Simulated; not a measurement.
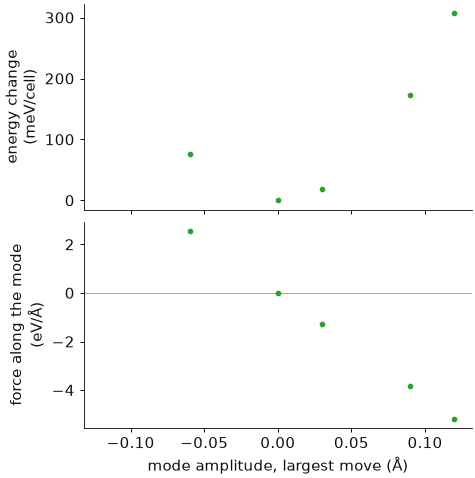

The plot gives the computed energy change and force along the mode against mode amplitude for AlPt, space group P2_13 (No. 198).

Starting cell:
```
CELL_PARAMETERS angstrom
4.86850 0.00000 0.00000
0.00000 4.86850 0.00000
0.00000 0.00000 4.86850
ATOMIC_POSITIONS crystal
Al 0.84417 0.84417 0.84417
Al 0.65583 0.15583 0.34417
Al 0.34417 0.65583 0.15583
Al 0.15583 0.34417 0.65583
Pt 0.15398 0.15398 0.15398
Pt 0.34602 0.84602 0.65398
Pt 0.65398 0.34602 0.84602
Pt 0.84602 0.65398 0.34602
```

Displacement pattern for amplitude 1 (x, y, z for each atom, in the order of the cell):
```csv
atom,x,y,z
Al1,-0.17,-0.46,-0.05
Al2,0.12,0.45,-0.03
Al3,0.17,-0.46,-0.04
Al4,-0.12,0.46,-0.04
Pt5,-0.11,-0.99,-0.01
Pt6,0.00,0.99,0.02
Pt7,0.11,-0.99,0.01
Pt8,0.00,0.99,0.00
```

Calculation: a normal mode of the cell frozen into a crystal at growing amplitude, by plane-wave density functional theory with PAW datasets, free energies less that of the undisturbed cell; scalar-relativistic. Level: PBEsol, no spin polarisation.

- wave cutoff: 420 eV
- k mesh: 8×8×8
- occupations: Gaussian
- smearing width: 0.15 eV
- k shift: (0, 0, 0) (mesh steps)
- start: relaxed

The points at mode amplitude −0.12 Å and −0.09 Å are left out of the plot. What values does the calculation give there?

```
mode amplitude, largest move (Å)  energy change (meV/cell)  force along the mode (eV/Å)
                           -0.12                     307.6                          5.2
                           -0.09                     172.4                          3.8
```

Run times: 7 of the runs behind this (PBEsol single point; inputs of 8 atoms) took 20 s to 2 min of wall time each (median 2 min), on 2 threads of Arm Neoverse N1. Launch command: `dft run input.yaml --threads 2 --pin off --max-ram 5120MiB --backend cpu --events-out ev --progress --plain --runs-dir out`. The hosts were shared with other jobs. The program was a development build.
